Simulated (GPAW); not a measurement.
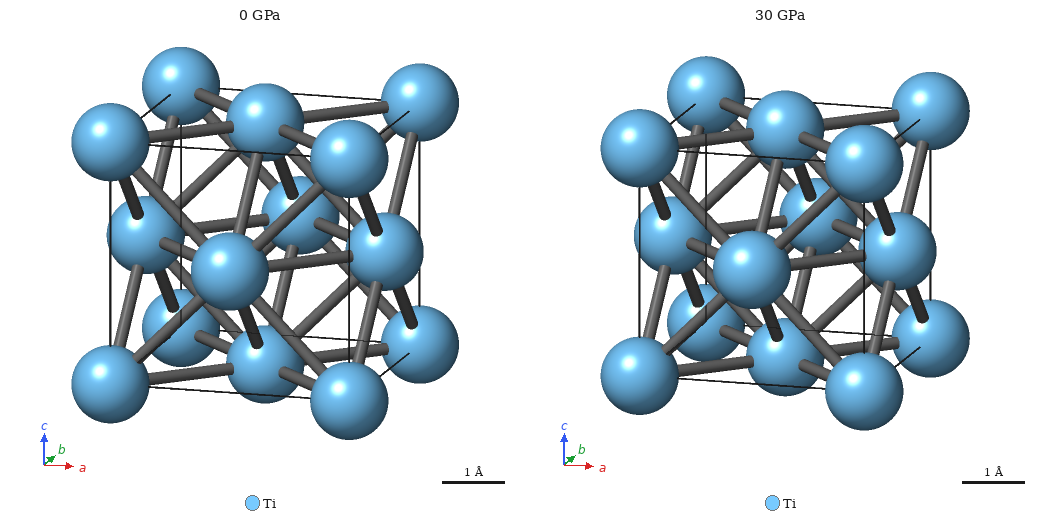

Ti, face-centred cubic (Cu type), space group Fm-3m (No. 225), relaxed (cell and atoms) under a series of hydrostatic pressures; the conventional cell is drawn at the lowest and the highest, to one scale (sticks follow a distance rule). The start was a structure as deposited in the Crystallography Open Database. This isn't the form of Ti at room conditions, which is hcp.

Alike in all runs: GPAW 26.7.0; functional PBEsol; potentials PAW data sets generated in the run's folder for this functional; cutoff 600 eV; k mesh 11 × 11 × 11 on the run's cell of 1 atom; occupations fermi-dirac, width 0.05 eV; no spin polarisation; no spin-orbit coupling.

```tsv
pressure (GPa)	volume (Å³/atom)	a (Å)
0.0	16.592	4.049
2.0	16.314	4.026
5.1	15.927	3.994
10.0	?	?
20.0	14.499	3.871
30.0	13.786	3.806
```

What equation of state do the given rows imply, and what volume does it predict for the missing row?

Answer. The fit gives V0 = 16.59 Å³/atom, B0 = 117 GPa and B0′ = 3.6, which puts the volume at 10.0 GPa at 15.39 Å³/atom. The run gave volume 15.392 Å³/atom; a 3.949 Å.

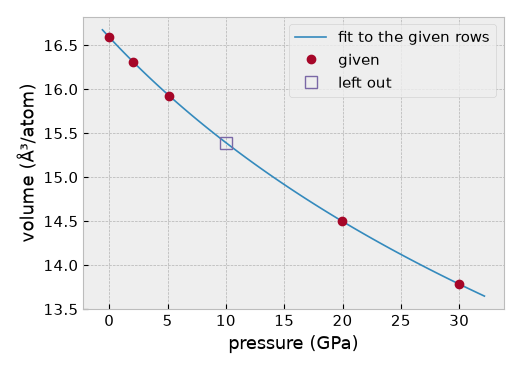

Volume against pressure, with the fit. The structure was kept in its own symmetry, so a change to another phase within this range wouldn't be seen.

Caveat: later steps reuse the first step's grids.

Run times: 6 timed runs behind this (PBEsol cell relaxation) took 24 to 26 s of wall time each (median 25 s), on one thread of Arm Neoverse V2. The hosts were shared with other jobs, which can slow a run.
